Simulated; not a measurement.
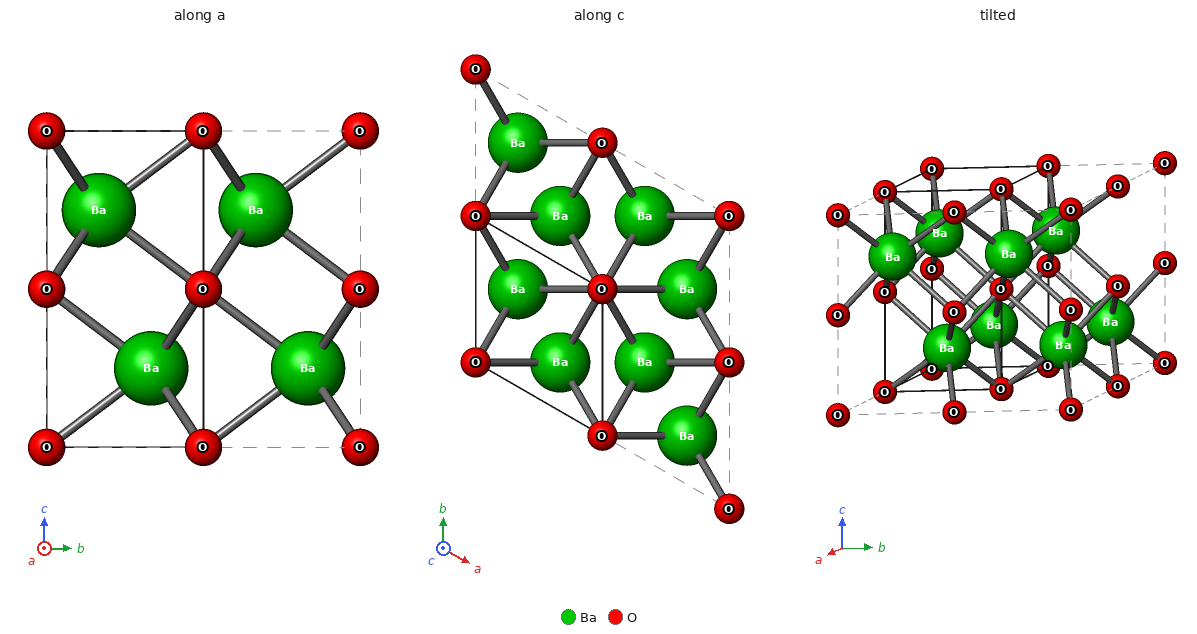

Crystal structure, ball-and-stick style, seen along the a axis, along the c axis and slightly off an axis. A 2×2×1 array of cells is drawn; the conventional unit cell has the solid edges. Cell: a = 3.787 Å, b = 3.787 Å, c = 6.617 Å, α = 90.00°, β = 90.00°, γ = 120.00°.

The material is BaO. Its lattice is primitive hexagonal, its space group P6_3/mmc (No. 194). This arrangement goes by the name anti-NiAs type. It has 4 atoms to the cell (2 Ba, 2 O). The Ba atoms are each bonded to six O in a distorted trigonal prismatic arrangement at about 2.7 Å. O is surrounded by six Ba in an octahedral arrangement at about 2.7 Å. The bonds build a three-dimensional framework.

Its origin is a structure listed in the Materials Project. Earlier steps of the study may have refined or changed the cell and positions. A calculation with the program used it as input.

Timing: the run behind this (4 atoms in its input) took 21 s on 2 threads of Arm Neoverse V2, with a peak memory of 0.65 GiB. The host was shared, so the time is rough. The program was a development build.
